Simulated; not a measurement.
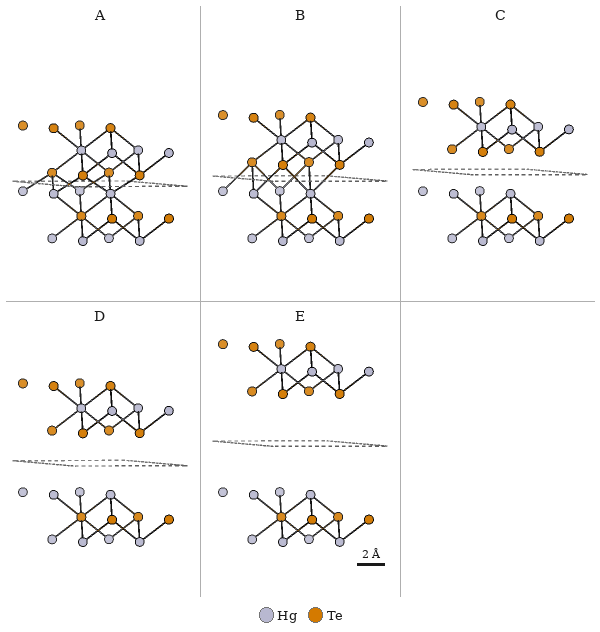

A scan of a crystal of HgTe (Fm-3m) along one coordinate. Style: ball-and-stick. Shown: the layers on both sides of the dashed plane, from the side, nearly along that plane.

All numbers below come from DFT PBE, scalar-relativistic, plane waves, PAW. Settings: plane-wave cutoff 420 eV; k-point mesh 16 × 16 × 6; occupations gaussian; smearing width 0.15 eV; no spin polarisation. Energies (free energies at the smearing named) are counted from the relaxed crystal.

Which coordinate changes from frame to frame?

Answer. The crystal is pulled apart rigidly along the normal of the (1 1 1) plane of the conventional cell, at a cut between a plane of Hg below and one of Te above, 1.77 Å apart. In the frames the opening is −0.30 Å (A), 0.50 Å (B), 1.50 Å (C), 3.00 Å (D), 6.00 Å (E). One cut stands in each cell, which starts 10.6 Å high; nothing is relaxed, and the dashed outline marks the cut. Their energies are 0.116 J/m², 0.189 J/m², 0.743 J/m², 1.022 J/m², 1.067 J/m².

Timing: 9 of the runs behind this (PBE single point; inputs of 6 atoms) needed 32 to 87 s of wall time each (median 55 s), on 2 threads of AMD EPYC 7B13 (Zen 3). The hosts were shared, so the times are rough. The program was a development build.
